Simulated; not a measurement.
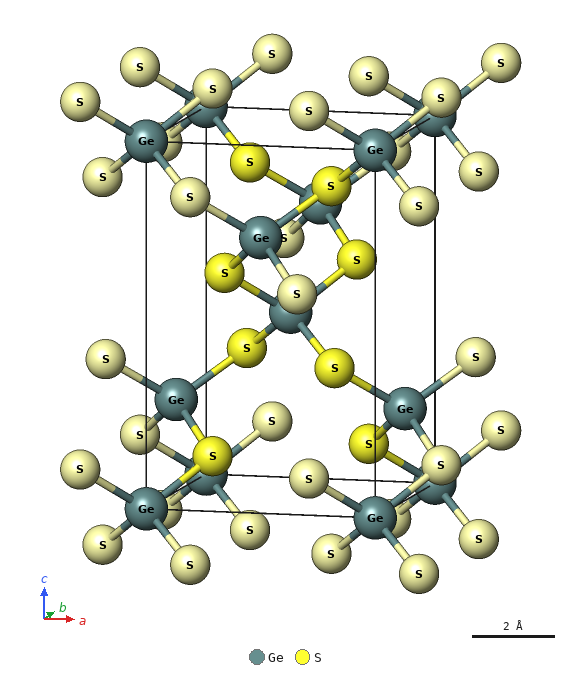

View slightly off an axis, drawn as a ball-and-stick model. Thin lines show the conventional unit cell, with boundary atoms drawn in all their periodic places. Bonds that leave the box are completed with the atoms at their other ends, in fainter colours.

GeS2, space group I-42d (No. 122), a = 5.793 Å, b = 5.793 Å, c = 9.109 Å, α = 90.00°, β = 90.00°, γ = 90.00°. It goes back to a structure as deposited in the Crystallography Open Database. Earlier steps of the study may have refined or changed the cell and positions. A calculation with the program used it as input.

This one geometry was computed with an electronic-structure code (DFT, plane waves, PAW) at four levels of theory: LDA, r2SCAN, PBE with spin-orbit coupling and PBE.

Which level gives the highest pressure at this volume, and what does that say about its equilibrium volume?

Highest: PBE with spin-orbit coupling (0.0 GPa) and PBE (0.0 GPa), which points to the largest equilibrium volume. Lowest, with the smallest volume: LDA (-3.8 GPa). Levels within 0.5 GPa of each other can't be told apart.

How does the band gap change with the level of theory?

LDA: a gap of 2.32 eV, direct; PBE with spin-orbit coupling: a gap of 2.53 eV, direct; PBE: a gap of 2.53 eV, direct; r2SCAN: a gap of 2.90 eV, indirect.

Collect the results in a table.

| level | cutoff (eV) | k-mesh of the run's cell | gap (eV) | pressure (GPa) |
| --- | --- | --- | --- | --- |
| LDA | 420 | 6×6×6 | 2.32 | -3.8 |
| r2SCAN | 500 | 6×6×6 | 2.90 | -2.3 |
| PBE with spin-orbit coupling | 420 | 6×6×6 | 2.53 | 0.0 |
| PBE | 420 | 6×6×6 | 2.53 | 0.0 |

Gaps are taken on the k-mesh, the band path or extra points of each run.

Wall times with 6 atoms in the input: LDA single point, 2.6 min; PBE single point, 2.8 min; r2SCAN single point, 3.9 min; PBE single point with spin-orbit coupling, 4.3 min. They ran on one thread of Arm Neoverse V1. Launch command: `dft run input.yaml --threads 1 --pin off --max-ram 2560MiB --backend cpu --events-out ev --progress --plain --runs-dir out`. Each time covers all that its run computed. The hosts were shared, so the times are rough. The program was a development build.
